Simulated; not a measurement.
Sn2Ir

```
CELL_PARAMETERS angstrom
6.20862 0.00000 0.00000
0.00000 6.20862 0.00000
0.00000 0.00000 6.20862
ATOMIC_POSITIONS crystal
Ir 0.00000 0.00000 0.00000
Ir 0.50000 0.50000 0.00000
Ir 0.50000 0.00000 0.50000
Ir 0.00000 0.50000 0.50000
Sn 0.75000 0.25000 0.25000
Sn 0.25000 0.75000 0.25000
Sn 0.25000 0.25000 0.75000
Sn 0.75000 0.75000 0.75000
Sn 0.25000 0.25000 0.25000
Sn 0.75000 0.75000 0.25000
Sn 0.75000 0.25000 0.75000
Sn 0.25000 0.75000 0.75000
```

Space group Fm-3m; computed pressure about 12 GPa in this cell.

Theory: Kohn-Sham DFT of a periodic cell, r2SCAN, built-in PAW.

Question: What will maps of the valence pseudo-density and electron localisation function show?

Answer: Sn–Ir (2.69 Å): the density is about 0.44 e/Å³ at the midpoint; the ELF is about 0.45 at the midpoint.

Question: Does the calculation give a band gap?

Answer: It has no gap at the Fermi level at this level of theory.

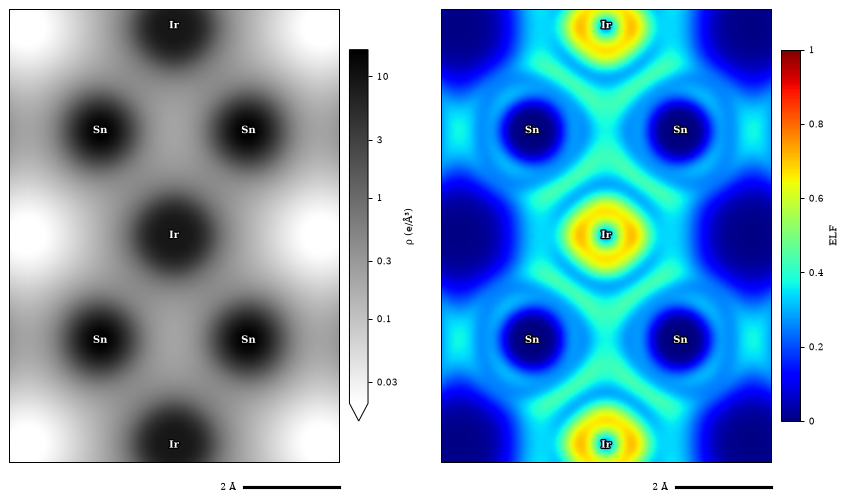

Computed valence pseudo-density and electron localisation function on the (101) plane of the conventional cell, in this order. 

Timing: the r2SCAN single point behind this (3 atoms in its input) took 1.4 s (wall time) on 2 threads of AMD EPYC 9R45 (Zen 5), with a peak memory of 0.59 GiB. Command: `dft run input.yaml --threads 2 --pin off --max-ram 5632MiB --backend cpu --events-out ev --progress --plain --runs-dir out`. The host was shared, and the program was a development build.
